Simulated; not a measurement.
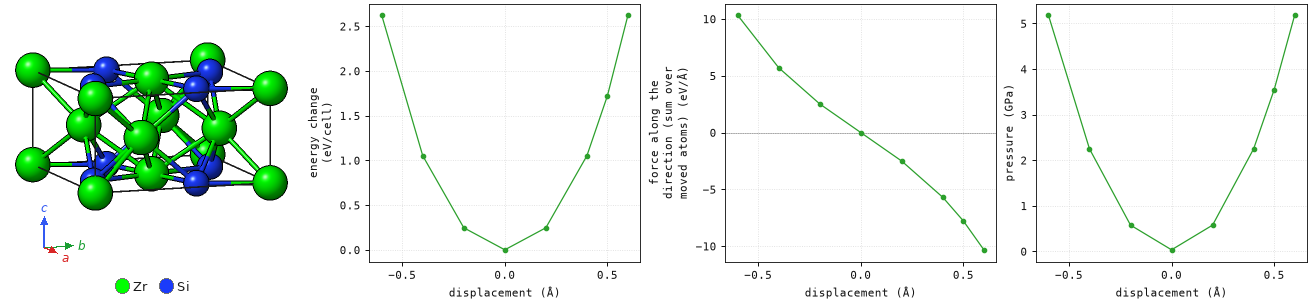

The figure shows the energy change, force along the direction (sum over moved atoms) and pressure against displacement for Zr₃Si₂, space group P4/mbm (No. 127). The cell is drawn beside the plot.

The given structure:
```
CELL_PARAMETERS angstrom
7.06558 0.00000 0.00000
0.00000 7.06558 0.00000
0.00000 0.00000 3.64449
ATOMIC_POSITIONS crystal
Zr 0.17448 0.67448 0.50000
Zr 0.82552 0.32552 0.50000
Zr 0.32552 0.17448 0.50000
Zr 0.67448 0.82552 0.50000
Zr 0.00000 0.00000 0.00000
Zr 0.50000 0.50000 0.00000
Si 0.62239 0.12239 0.00000
Si 0.37761 0.87761 0.00000
Si 0.87761 0.62239 0.00000
Si 0.12239 0.37761 0.00000
```

Method: one atom of a crystal moved along a line, all else fixed, by plane-wave density functional theory with PAW datasets, free energies less that of the undisturbed cell, pressure positive in compression; scalar-relativistic. Level: PBEsol, no spin polarisation.

wave cutoff 420 eV; k mesh 6×6×12; occupations Gaussian; smearing width 0.15 eV; k shift (0, 0, 0) (mesh steps); start relaxed; moved atom 5; direction (−0.9513, 0.3083, 0) (Cartesian unit vector).

The points at displacement −0.4, 0.2 and 0.6 follow from computed ones by symmetry.

**Is the given structure stable along this path?**

Yes: the energy rises on both sides of the starting structure, which is therefore a minimum along this path.

**Read off the course of the force along the direction (sum over moved atoms).**

It falls from 10.3 eV/Å at displacement −0.6 Å to −10.3 eV/Å at 0.6 Å, and changes sign near 0.0 Å.

**What does the pressure do across the range?**

It goes from 5.180 GPa at displacement −0.6 Å to 5.180 GPa at 0.6 Å, not monotonically, with a low of 0.034 GPa at 0.0 Å.

Cost: 5 of the runs behind this (PBEsol single point; inputs of 10 atoms) needed 19 to 81 s of wall time each (median 57 s), on 2 threads of Arm Neoverse V2. Launch command: `dft run input.yaml --threads 2 --pin off --max-ram 5120MiB --backend cpu --events-out ev --progress --plain --runs-dir out`. The hosts were shared with other jobs. The program was a development build.
